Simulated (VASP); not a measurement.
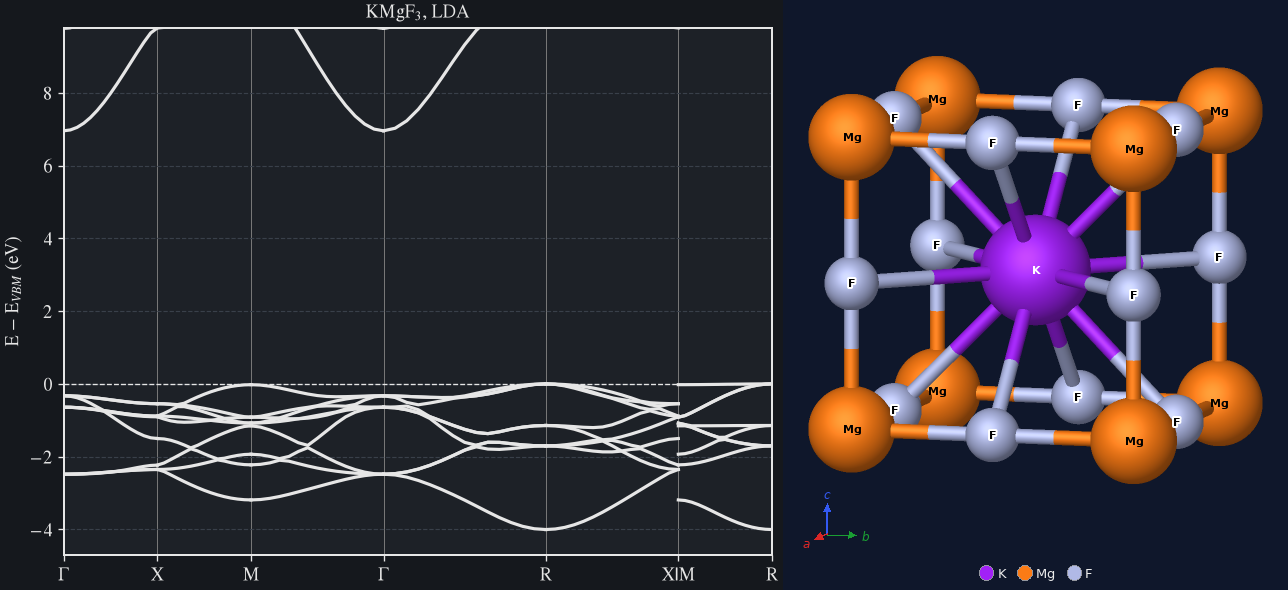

Band structure, beside the structure. Energies are counted from the top of the valence band.

Calculation on cubic perovskite-type KMgF₃, space group Pm-3m, 5 atoms in the cell; cubic a = 3.986 Å.

Level of theory: LDA, VASP PAW LDA potentials, release 64 (K_sv, Mg, F), no spin polarisation, no spin-orbit coupling, 8×8×8 k mesh, 520 eV cutoff; code VASP 6.6.1.

**Read off the fundamental gap and say whether it is direct.**

An insulator. The gap along this path is 6.96 eV and indirect, from the valence-band top at R to the conduction-band bottom at Γ; the smallest direct gap is 7.28 eV, at Γ. At M the top valence band lies only 0.02 eV lower.

**How many bands meet at the valence-band top?**

Three bands meet at the valence-band top at R: it is triply degenerate (spin aside).

LDA, GGA and most meta-GGA functionals understate gaps. The cell is at −5 GPa in this functional.

The LDA band structure behind this (5 atoms in its input) took 59 s of wall time on 2 MPI ranks of Intel Xeon Platinum 8488C (Sapphire Rapids). Command: `mpirun -np 2 vasp_std > vasp.out`. The host was shared with other jobs.
